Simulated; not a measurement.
MnBr2

Input

```
crystal:
  lattice:
    - [3.82, 0.0, 0.0]
    - [-1.91, 3.3082170425, 0.0]
    - [0.0, 0.0, 6.19]
  atoms:
    - { symbol: Mn, position: [0.0, 0.0, 0.0] }
    - { symbol: Br, position: [0.3333333333, 0.6666666667, 0.25] }
    - { symbol: Br, position: [0.6666666667, 0.3333333333, 0.75] }
kpoints:
  mp_grid: { grid: [8, 8, 4] }
scf:
  occupations: { method: fermi_dirac, width: 0.03 }
  lower_state_search: "off"
hamiltonian:
  xc: pbesol
  pseudopotentials: { kind: paw }
output:
  forces: true
  stress: true
  eigenvalues: true
  populations: true
  dos: { projected: true, de: 0.1, e_range: [-8, 5] }
  write_density: true
  write_potential: true
  elf: true
  volumetric_format: npy
```

Command:

```sh
dft run input.yaml --threads 2 --pin off --max-ram 6144MiB --backend cpu --events-out ev --progress --plain --runs-dir out
```

Below, planes, directions and counts refer to the conventional cell (a = 3.82 Å, b = 3.82 Å, c = 6.19 Å, α = 90.00°, β = 90.00°, γ = 120.00°).

Space group P-3m1; not relaxed (largest force 1.8 eV/Å); computed pressure about −11 GPa in this cell; computed without spin polarisation.

The calculation used an electronic-structure code, DFT, PBEsol, PAW with the program's default frozen-core files, scalar-relativistic.

In a PAW calculation such maps are meaningful between the atoms, not at the nuclei.

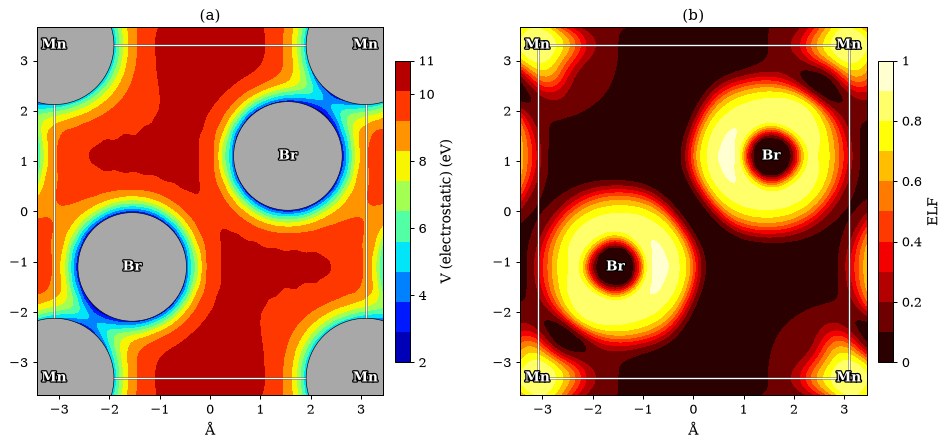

Figure 1. (a) electrostatic potential (local pseudopotential plus Hartree) felt by an electron; (b) electron localisation function on the (110) plane of the conventional cell. Grey discs cover the atomic cores in the potential map.

Interpret the plot.

The plane passes through Mn and Br nuclei.
Mn–Br (2.69 Å): the ELF is about 0.55 at the midpoint.
The features right at Mn lie inside the PAW spheres, where the map follows smoothed inner orbitals and isn't to be read closely.
Outside the cores the potential energy rises away from the atoms and is highest about 2.7 Å from the nearest atoms; its zero is arbitrary.

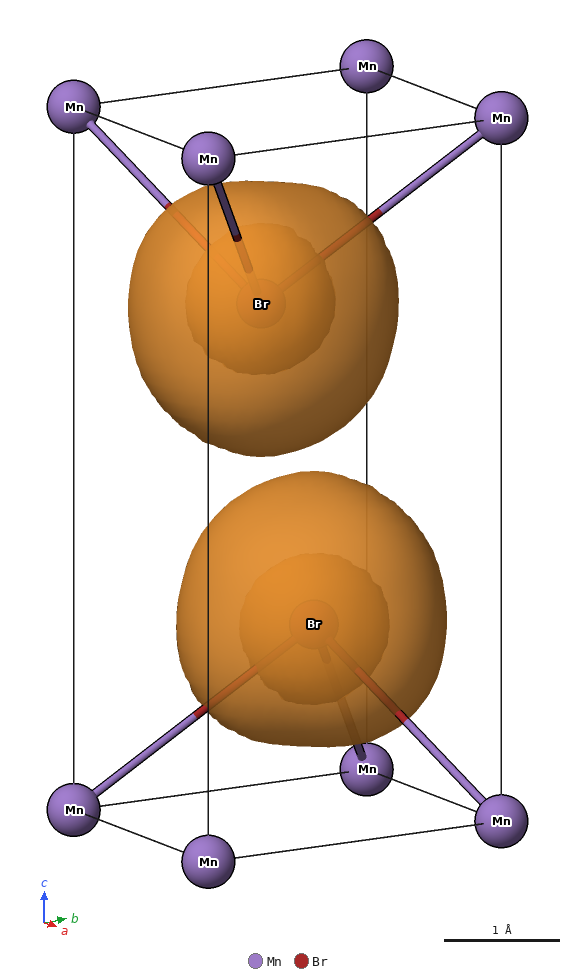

Figure 2. Isosurface of the electron localisation function at 0.75 (orange), seen slightly off an axis. Core shells and regions of very low density are left out. Sticks mark near contacts.

What do the ELF domains correspond to?

The surface consists of two regions wrapped around Br (the valence shell of each), counted in one cell of 3 atoms. Any copies at cell faces, edges or corners count once.

Metal or insulator at this level of theory?

It has no gap at the Fermi level in this calculation; for some compounds with open d or f shells that is a failure of the functional, or of the magnetic order tried, and not a property.

Time and hardware: the run behind this (3 atoms in its input) took 3 s of wall time on 2 threads of Arm Neoverse V1, with a peak memory of 0.36 GiB. The host was shared, and the program was a development build.
